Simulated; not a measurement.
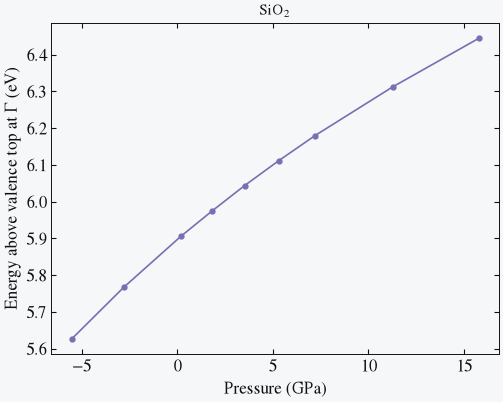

Lowest conduction level at Γ, counted from the valence-band top at Γ.

System: SiO$_{2}$, space group I-42d, 6 atoms in the primitive cell. The cell is scaled at fixed shape and fractional positions. At 14.07 Å³/atom, a = 4.748 Å, c = 7.488 Å (tetragonal axes). Computed with an electronic-structure code: PBE, built-in PAW set, no spin polarisation, no spin-orbit coupling, 7×7×7 k mesh, 420 eV cutoff.

Question: How does this level move from −5.5 GPa to 15.8 GPa?

Answer: Γ rises by 0.81 eV.

Question: What is the pressure coefficient?

Answer: A straight line through the points has a slope of +38 at Γ (meV per GPa). The points bend away from straight lines by up to 0.05 eV, so these are means over the range.

The values:
| pressure | Γ (eV) | volume (Å³/atom) |
| --- | --- | --- |
| −5.5 GPa | 5.63 | 14.91 |
| −2.8 GPa | 5.77 | 14.63 |
| 0.2 GPa | 5.91 | 14.35 |
| 1.8 GPa | 5.97 | 14.21 |
| 3.5 GPa | 6.04 | 14.07 |
| 5.3 GPa | 6.11 | 13.93 |
| 7.2 GPa | 6.18 | 13.79 |
| 11.3 GPa | 6.31 | 13.51 |
| 15.8 GPa | 6.44 | 13.22 |

LDA, GGA and most meta-GGA functionals understate gaps. The usual form of SiO2 is α-quartz. A mesh with an odd division misses points of the zone boundary, where a smaller gap can lie.

Timing: 9 timed runs behind this (inputs of 6 atoms) needed 3.5 to 39 s of wall time each (median 4.5 s), on 2 threads of Arm Neoverse V1 or Intel Xeon Platinum 8223CL (Skylake/Cascade Lake). Launch command: `dft run input.yaml --threads 2 --pin off --max-ram 6144MiB --backend cpu --events-out ev --progress --plain --runs-dir out`. The hosts were shared, so the times are rough. The program was a development build.
